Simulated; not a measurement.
# Single-point calculation, with input and output: GaAs (part 1 of 2)

- system: GaAs (48 atoms in the cell)
- method: DFT PBE, scalar-relativistic, plane waves, PAW, no spin polarisation

The structure derives from a Materials Project entry.

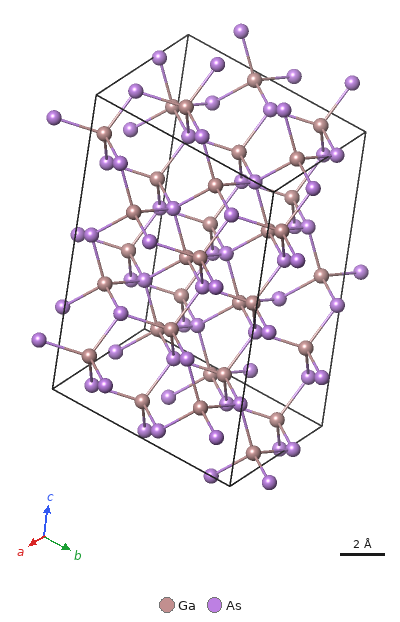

**Figure 1.** The input geometry (ball-and-stick view of the cell of the calculation, seen slightly off an axis; bonded neighbours outside the cell are drawn too). Near neighbours in the crystal (not all of them lie inside the picture): Ga has 4 As at 2.45 to 2.46 Å; As has 4 Ga at 2.45 to 2.46 Å.

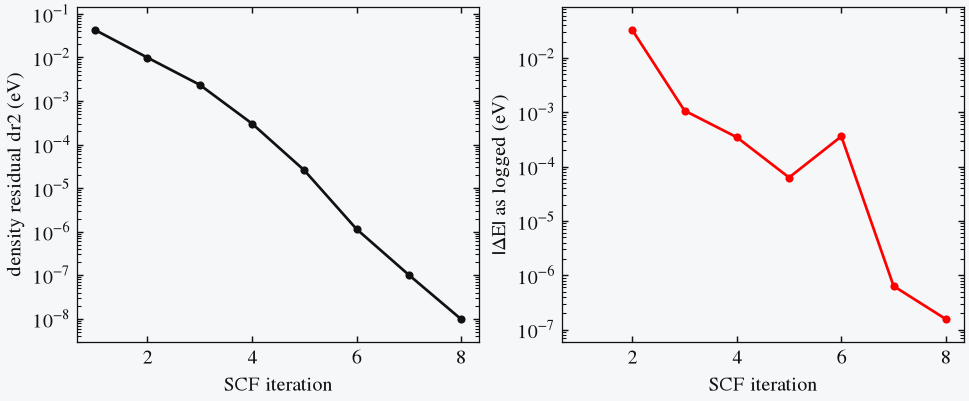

**Figure 2.** Convergence of the self-consistent field: density residual dr2 and size of the energy change against the SCF iteration. The residual falls at every step.

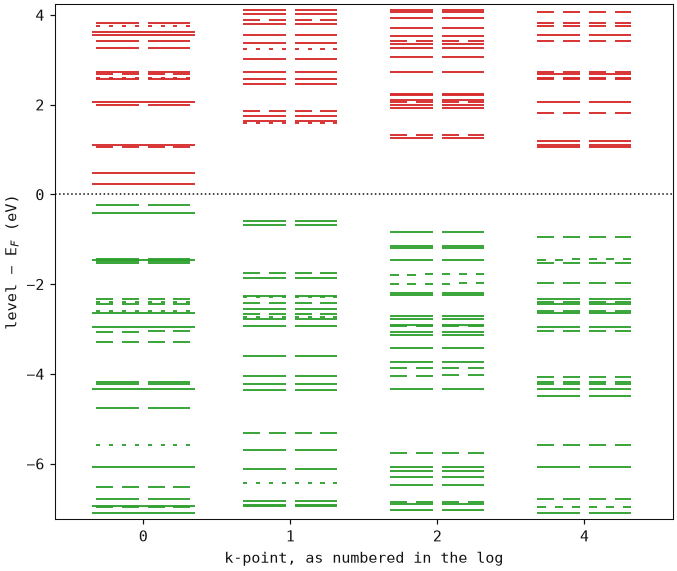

**Figure 3.** Kohn–Sham levels near the Fermi level (dotted) at the few k-points that the log prints; levels within 0.02 eV of each other stand side by side. Among these points the highest filled and lowest empty levels are 0.47 eV apart, which is the gap on the mesh.

The input that produced these results follows, with the program's output.

Input:
```yaml
crystal:
  lattice:
    - [5.990386, -3.458551, 6.586109]
    - [-5.990386, 3.458551, 6.586109]
    - [-5.990386, -10.375652, -6.586108]
  atoms:
    - { symbol: Ga, position: [0.166659, 0.833325, 0.0] }
    - { symbol: Ga, position: [0.666659, 0.333325, 0.0] }
    - { symbol: Ga, position: [0.833325, 0.999991, 0.833333] }
    - { symbol: Ga, position: [0.333325, 0.499991, 0.833333] }
    - { symbol: Ga, position: [0.499993, 0.166659, 0.666667] }
    - { symbol: Ga, position: [0.999993, 0.666659, 0.666667] }
    - { symbol: Ga, position: [0.166659, 0.333325, 0.5] }
    - { symbol: Ga, position: [0.666659, 0.833325, 0.5] }
    - { symbol: Ga, position: [0.833325, 0.499991, 0.333333] }
    - { symbol: Ga, position: [0.333325, 0.999991, 0.333333] }
    - { symbol: Ga, position: [0.499993, 0.666659, 0.166667] }
    - { symbol: Ga, position: [0.999993, 0.166659, 0.166667] }
    - { symbol: Ga, position: [0.083325, 0.416659, 0.0] }
    - { symbol: Ga, position: [0.583325, 0.916659, 0.0] }
    - { symbol: Ga, position: [0.749991, 0.583325, 0.833333] }
    - { symbol: Ga, position: [0.249991, 0.083325, 0.833333] }
    - { symbol: Ga, position: [0.416659, 0.749993, 0.666667] }
    - { symbol: Ga, position: [0.916659, 0.249993, 0.666667] }
    - { symbol: Ga, position: [0.083325, 0.916659, 0.5] }
    - { symbol: Ga, position: [0.583325, 0.416659, 0.5] }
    - { symbol: Ga, position: [0.749991, 0.083325, 0.333333] }
    - { symbol: Ga, position: [0.249991, 0.583325, 0.333333] }
    - { symbol: Ga, position: [0.416659, 0.249993, 0.166667] }
    - { symbol: Ga, position: [0.916659, 0.749993, 0.166667] }
    - { symbol: As, position: [0.353675, 0.020341, 0.0] }
    - { symbol: As, position: [0.853675, 0.520341, 0.0] }
    - { symbol: As, position: [0.020341, 0.187007, 0.833333] }
    - { symbol: As, position: [0.520341, 0.687007, 0.833333] }
    - { symbol: As, position: [0.687009, 0.353675, 0.666667] }
    - { symbol: As, position: [0.187009, 0.853675, 0.666667] }
    - { symbol: As, position: [0.353675, 0.520341, 0.5] }
    - { symbol: As, position: [0.853675, 0.020341, 0.5] }
    - { symbol: As, position: [0.020341, 0.687007, 0.333333] }
    - { symbol: As, position: [0.520341, 0.187007, 0.333333] }
    - { symbol: As, position: [0.687009, 0.853675, 0.166667] }
    - { symbol: As, position: [0.187009, 0.353675, 0.166667] }
    - { symbol: As, position: [0.270341, 0.603675, 0.0] }
    - { symbol: As, position: [0.770341, 0.103675, 0.0] }
    - { symbol: As, position: [0.937007, 0.770341, 0.833333] }
    - { symbol: As, position: [0.437007, 0.270341, 0.833333] }
    - { symbol: As, position: [0.603675, 0.937009, 0.666667] }
    - { symbol: As, position: [0.103675, 0.437009, 0.666667] }
    - { symbol: As, position: [0.270341, 0.103675, 0.5] }
    - { symbol: As, position: [0.770341, 0.603675, 0.5] }
    - { symbol: As, position: [0.937007, 0.270341, 0.333333] }
    - { symbol: As, position: [0.437007, 0.770341, 0.333333] }
    - { symbol: As, position: [0.603675, 0.437009, 0.166667] }
    - { symbol: As, position: [0.103675, 0.937009, 0.166667] }
basis:
  ecutwfc: 420
  fft_grid_basis: typed
kpoints:
  mp_grid: { grid: [2, 2, 2] }
hamiltonian:
  xc: pbe
  pseudopotentials: { kind: paw }
scf:
  occupations: { method: gaussian, width: 0.05 }
output:
  forces: true
  stress: false
  eigenvalues: true
  bader: false
  write_density: true
  volumetric_format: npy
```

Launch command:
```bash
dft run input.yaml --threads 8 --pin off --max-ram 16384MiB --backend cpu --events-out ev --progress --plain --runs-dir out
```

Log:
```
Warning: the atoms were moved onto the symmetric positions of the space group found under crystal.symmetry.tolerance 1.0e-5 (fractional; no operation is sought that the atoms, as they stand in a round, miss by more than twice it, and no atom is moved by as much as it), and the run uses the moved positions. Before a round's move an operation carried an atom to 1.54e-5 Å from where it should land, the largest such distance. Atom 2 (counting from 0) moved farthest, by 7.70e-6 Å; the longest move in fractions of the cell, of whichever atom, is 0.10 of the tolerance, in 1 round. To run the atoms as typed, lower crystal.symmetry.tolerance until the operations that they miss are no longer found, or set crystal.symmetry.detect: false (a key that needs symmetry detection or time reversal refuses this as the deck is read). The positions used, in the order of the run's atom list: position: [0.166659, 0.833325, 0.0]; position: [0.666659, 0.333325, 0.0]; position: [0.8333256666666666, 0.9999916666666666, 0.8333333333333334]; position: [0.33332566666666663, 0.49999166666666667, 0.8333333333333334]; position: [0.4999923333333333, 0.16665833333333335, 0.6666666666666666]; position: [0.9999923333333334, 0.6666583333333334, 0.6666666666666666]; position: [0.166659, 0.333325, 0.5]; position: [0.666659, 0.833325, 0.5]; position: [0.8333256666666666, 0.49999166666666667, 0.33333333333333337]; position: [0.33332566666666663, 0.9999916666666666, 0.33333333333333337]; position: [0.4999923333333333, 0.6666583333333334, 0.16666666666666666]; position: [0.9999923333333334, 0.16665833333333335, 0.16666666666666666]; position: [0.083325, 0.416659, 0.0]; position: [0.583325, 0.916659, 0.0]; position: [0.7499916666666666, 0.5833256666666666, 0.8333333333333334]; position: [0.24999166666666667, 0.08332566666666665, 0.8333333333333334]; position: [0.41665833333333335, 0.7499923333333334, 0.6666666666666666]; position: [0.9166583333333334, 0.24999233333333332, 0.6666666666666666]; position: [0.083325, 0.916659, 0.5]; position: [0.583325, 0.416659, 0.5]; position: [0.7499916666666666, 0.08332566666666665, 0.33333333333333337]; position: [0.24999166666666667, 0.5833256666666666, 0.33333333333333337]; position: [0.41665833333333335, 0.24999233333333332, 0.16666666666666666]; position: [0.9166583333333334, 0.7499923333333334, 0.16666666666666666]; position: [0.353675, 0.020341, 0.0]; position: [0.853675, 0.520341, 0.0]; position: [0.02034166666666667, 0.18700766666666666, 0.8333333333333334]; position: [0.5203416666666667, 0.6870076666666667, 0.8333333333333334]; position: [0.6870083333333333, 0.3536743333333333, 0.6666666666666666]; position: [0.18700833333333336, 0.8536743333333333, 0.6666666666666666]; position: [0.353675, 0.520341, 0.5]; position: [0.853675, 0.020341, 0.5]; position: [0.02034166666666667, 0.6870076666666667, 0.33333333333333337]; position: [0.5203416666666667, 0.18700766666666666, 0.33333333333333337]; position: [0.6870083333333333, 0.8536743333333333, 0.16666666666666666]; position: [0.18700833333333336, 0.3536743333333333, 0.16666666666666666]; position: [0.270341, 0.603675, 0.0]; position: [0.770341, 0.103675, 0.0]; position: [0.9370076666666667, 0.7703416666666667, 0.8333333333333334]; position: [0.4370076666666667, 0.27034166666666665, 0.8333333333333334]; position: [0.6036743333333333, 0.9370083333333333, 0.6666666666666666]; position: [0.10367433333333334, 0.43700833333333333, 0.6666666666666666]; position: [0.270341, 0.103675, 0.5]; position: [0.770341, 0.603675, 0.5]; position: [0.9370076666666667, 0.27034166666666665, 0.33333333333333337]; position: [0.4370076666666667, 0.7703416666666667, 0.33333333333333337]; position: [0.6036743333333333, 0.43700833333333333, 0.16666666666666666]; position: [0.10367433333333334, 0.9370083333333333, 0.16666666666666666]; The lattice was moved too: crystal.lattice keeps the space group found at crystal.symmetry.tolerance 1.0e-5 only nearly: the operation that it misses by the most changes a squared length by the fraction 1.80e-7. The run uses the lattice that is a stretch of the typed one, with no rotation, onto the one that keeps every operation to a double's rounding (on a very oblique basis the stretch itself rounds by more); the deck's lattice vector that moved farthest moved by 6.06e-7 Å. To run the lattice as typed, set crystal.symmetry.tolerance under 6.82e-8, the least fraction by which an operation that the lattice misses changes a squared length (the same key also sets how far an atom may lie from its image, so lowering it can lose operations that the atoms keep only within it), or set crystal.symmetry.detect: false, as for the atoms. crystal.lattice made exact, in Å and degrees: [[5.9903860784040734, -3.4585508642001646, 6.586108999999997], [-5.990385803542422, 3.458551340274498, 6.586108999999992], [-5.990385960350603, -10.375652340274524, -6.586108499999995]]. Pasted over the deck's crystal.lattice, beside positions in fractional coordinates, it runs the same cell (given as lengths and angles, that cell in the form's own orientation, a rigid turn of the misfit's size from the one run here, for which a checkpoint.post_process_only pass over this run's state can be refused: where this run relaxes nothing, give such a pass this deck's own crystal.lattice, as typed; behind a relaxation, as crystal.lattice, the state's own cell, identity.cell in its checkpoint.json), and a matrix so pasted ends this notice, except on a very skew basis of the lattice, where the rounding of the pasted numbers themselves can read as a misfit: the cell is then moved again, and that move is told again. The lattice as run is in this notice's lattice.as_run_ang field (Run.prep()["deck_notices"] in Python, the deck_notice line of an events file, deck_notices of dft run --dry-run=json, or deck_notices in record.json in the deck's checkpoint.write directory).
Engine: dft, aarch64-unknown-linux-gnu
Pseudopotentials: kind: paw
Pseudopotential: Ga, paw, valence charge 13, recommended cutoff 420 eV (normal), Ga.paw
Pseudopotential: As, paw, valence charge 15, recommended cutoff 420 eV (normal), As.paw
Functional definition: PBE
  parameter kappa = 0.804
  parameter beta = 0.06672455060314922
  exchange = pbe_x(kappa = kappa, mu = beta*pi^2/3)
  correlation = pbe_c(beta = beta)
Crystal: 48 atoms, lattice volume = 1091.611 Å³
Basis set: ecut = 420 eV, 21217 PW (Γ), exchange–correlation on 128×128×192 points (8 copies of the dense FFT grid, shifted against one another)
Bands: 404, of which v1, the nominal top of the filled ones, is band 336 counted from 1 (335 counted from 0)
Symmetry: 48 space group operations
Space group: P63mc (ITA 186), of the structure as read, at distance tolerance 1.0e-4 Å
k-points: 5 of 8
Non-local potential: Ga, projectors of the file, l = 0: 2, l = 1: 2, l = 2: 3, l = 3: 1
Non-local potential: As, projectors of the file, l = 0: 2, l = 1: 2, l = 2: 3, l = 3: 1
PAW form: soft (Blöchl's): semilocal exchange-correlation on the pseudo side does not see the compensation charge
PAW one-centre angular grid: Ga, 590 points (default); XC on 64 Gauss nodes
PAW one-centre angular grid: As, 590 points (default); XC on 64 Gauss nodes
Initial density: superposition of atomic densities (neutral atoms: chi_scale 0, normalization atom), corrected by the library's trained network
Initial wavefunctions: pseudopotential atomic-orbital guess
Functional: x = pbe(κ = 0.804, μ = 0.2195149727645171), c = pbe(β = 0.06672455060314922)
SCF iter   1: F=—  HF=-207355.635222 eV  |F-HF|=—  |Δ(HF+E_count)|=         —  Δρ=1.54e-3  dr2=4.27e-2  ethr=1.77e-3  ⟨swp⟩=6.0  Hψ=7182  notcnv=0  defer=4
preconditioner: auto → Resta (q_TF=auto, 2.516 Å⁻¹)  ε∞=3.6  [insulator: Δε(μ)=0.461 eV  Ē_g=14.456 eV  σ=0.050 eV  W_gap=1.00  n_scr=300 (ndim 8)  ℏωp=23.4 eV  f_vac=0.084  D(μ)=0.00/eV (n_scr^D=0)  ε∞_Penn≈3.6]
SCF iter   2: F=—  HF=-207355.602607 eV  |F-HF|=—  |Δ(HF+E_count)|=   3.26e-2  Δρ=8.17e-4  dr2=9.92e-3  ethr=6.35e-6  ⟨swp⟩=2.0  Hψ=3399  notcnv=0  defer=80
SCF iter   3: F=—  HF=-207355.601535 eV  |F-HF|=—  |Δ(HF+E_count)|=   1.07e-3  Δρ=3.82e-4  dr2=2.36e-3  ethr=1.48e-6  ⟨swp⟩=2.0  Hψ=2803  notcnv=0  defer=54
automatic band count: iteration 3 solves 389 bands in place of 404: the levels show a gap, and the empty bands left out lie too high to hold charge; the band table lists the bands solved (type scf.n_extra_bands for more)
SCF iter   4: F=—  HF=-207355.601882 eV  |F-HF|=—  |Δ(HF+E_count)|=   3.47e-4  Δρ=1.55e-4  dr2=3.04e-4  ethr=3.52e-7  ⟨swp⟩=3.0  Hψ=3013  notcnv=0  defer=54
SCF iter   5: F=—  HF=-207355.601945 eV  |F-HF|=—  |Δ(HF+E_count)|=   6.30e-5  Δρ=4.62e-5  dr2=2.57e-5  ethr=4.52e-8  ⟨swp⟩=2.0  Hψ=2805  notcnv=0  defer=54
SCF iter   6: F=—  HF=-207355.602305 eV  |F-HF|=—  |Δ(HF+E_count)|=   3.60e-4  Δρ=1.23e-5  dr2=1.15e-6  ethr=3.82e-9  ⟨swp⟩=2.0  Hψ=2805  notcnv=0  defer=54
SCF iter   7: F=—  HF=-207355.602305 eV  |F-HF|=—  |Δ(HF+E_count)|=   6.33e-7  Δρ=3.24e-6  dr2=1.02e-7  ethr=1.72e-10  ⟨swp⟩=2.0  Hψ=3405  notcnv=0  defer=54
SCF iter   8: F=-207355.602306 eV  HF=-207355.602306 eV  |F-HF|=2.98e-8  |Δ(HF+E_count)|=   1.56e-7  Δρ=8.69e-7  dr2=9.82e-9  ethr=1.49e-11  ⟨swp⟩=8.4  Hψ=8059  notcnv=0
SCF 1 converged in 8 iterations: F = -207355.602306 eV  dr2 = 9.82e-9
  greatest PAW one-centre occupation: 0.999 electrons in one spin orbital (limit 2), on the As atom at site 47 (counted from 0), in its partial waves of l = 2
SCF converged after 8 iterations
Free energy (F): -207355.602306 eV
Harris-Foulkes:  -207355.602306 eV  (|F-HF|=2.98e-8)
Internal energy: -207355.602306 eV  (E = F + TS)
E sigma→0 (E₀):  -207355.602306 eV
Fermi energy:    8.424624 eV
--- Per-component energies (eV) ---
  E_band       = -7540.659274
  E_kinetic    = 5263.379139
  E_local      = -94380.146987  (includes V_loc(G=0)·N_el)
  E_nonlocal   = -5896.540701
  E_hartree    = 47542.559991
  E_xc         = -3560.822411
  E_vxc        = -3296.801205  (∫ρ·V_xc dr)
  E_paw        = -91786.268957  (= ΣΔE_a)
  E_vpaw       = -4315.658489  (= ΣTr[D̂ρ^β])
  E_aug_tail   = -0.002903  (compensation charges beyond the density's cutoff)
  E_ewald      = -64537.759476
  E_smearing   = -0.000000  (= −TS)
  E_closure    = -0.000000  (closes the sum)
  Σ components = -207355.602306   (vs F -207355.602306, Δ=0.00e0)
```

The run behind this (48 atoms in its input) took 49 s of wall time on 8 threads of Arm Neoverse N1, with a peak memory of 8.9 GiB. The host was shared with other jobs. The program was a development build.
